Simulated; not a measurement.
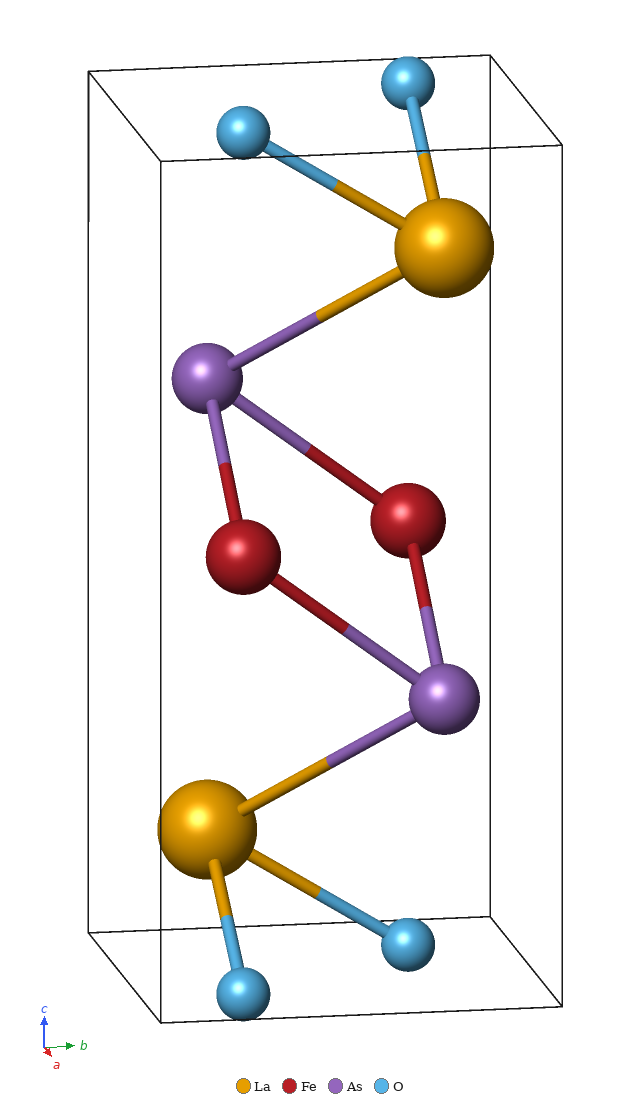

This ball-and-stick model is shown slightly off an axis. The wireframe shows the simulation cell.

The calculation used DFT, PAW plane waves, r2SCAN+U, with plane-wave cutoff 500 eV, k-point mesh 6×6×3, Fermi-Dirac smearing of 0.1 eV, U = 6.56 eV and J = 0.93 eV on Fe d, collinear spins. The state is antiferromagnetic.

State the Bader charges by element.

La +1.98 e; Fe +0.44 e; As -1.09 e; O -1.33 e.

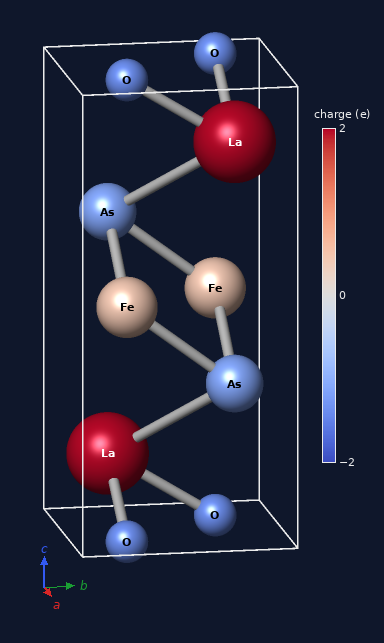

The atoms coloured by those charges.

The cell started as a structure as deposited in the Crystallography Open Database, scaled to 98.4 % of the listed volume. The atoms were relaxed in a fixed cell with DFT, PAW plane waves, r2SCAN+U.

At this level of theory the cell isn't at rest (compressed, at 9 GPa), so its distances can differ from those at equilibrium, the more so the softer the solid, and its magnetic state may change on relaxation.

Time and hardware: the run behind this (8 atoms in its input) took 31 min of wall time on 2 threads of Arm Neoverse V2. The host was shared, so the time is rough. The program was a development build.
